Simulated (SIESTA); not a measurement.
System: Hf, space group Fm-3m (No. 225).

Starting cell:
```xyz
1
Lattice="0.0000 2.2200 2.2200 2.2200 0.0000 2.2200 2.2200 2.2200 0.0000" Properties=species:S:1:pos:R:3 pbc="T T T"
Hf    0.0000    0.0000    0.0000
```

Method: DFT in numerical atomic orbitals with pseudopotentials, no spin polarisation; energies at scaled volumes of the given cell, shape and fractions fixed, counted from the fit's minimum, third-order Birch-Murnaghan fit (SIESTA 5.4.2). Level: PBEsol.

k mesh 10×10×10; occupations Fermi–Dirac; smearing width 0.05 eV; potentials PseudoDojo 0.4 standard, converted to PSML, two zetas on semicore shells; program settings basis DZP, mesh cutoff 800 Ry.

What does the calculation give for the energy against volume? The volume takes the values 20.57, 21.01, 21.44, 21.88, 22.32, 22.76, 23.20 Å³/atom.

A third-order Birch–Murnaghan fit gives V0 = 21.75 Å³/atom, B0 = 119 GPa and B′ = 3.6. The energy is 25.82 meV/atom at volume 20.57 Å³/atom and 32.55 meV/atom at 23.20 Å³/atom; the lowest computed point is at volume 21.88 Å³/atom (0.25 meV/atom), in a single well.

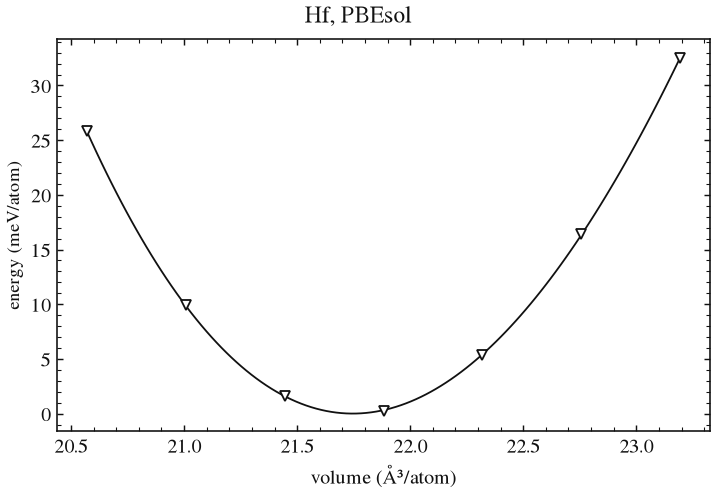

Caveats: mulliken charges mean little with such far-reaching orbitals; short basis over semicore shells.

Timing: the PBEsol equation of state behind this took 3.6 min of wall time on one thread of AMD EPYC 9R45 (Zen 5). The host was shared with other jobs.
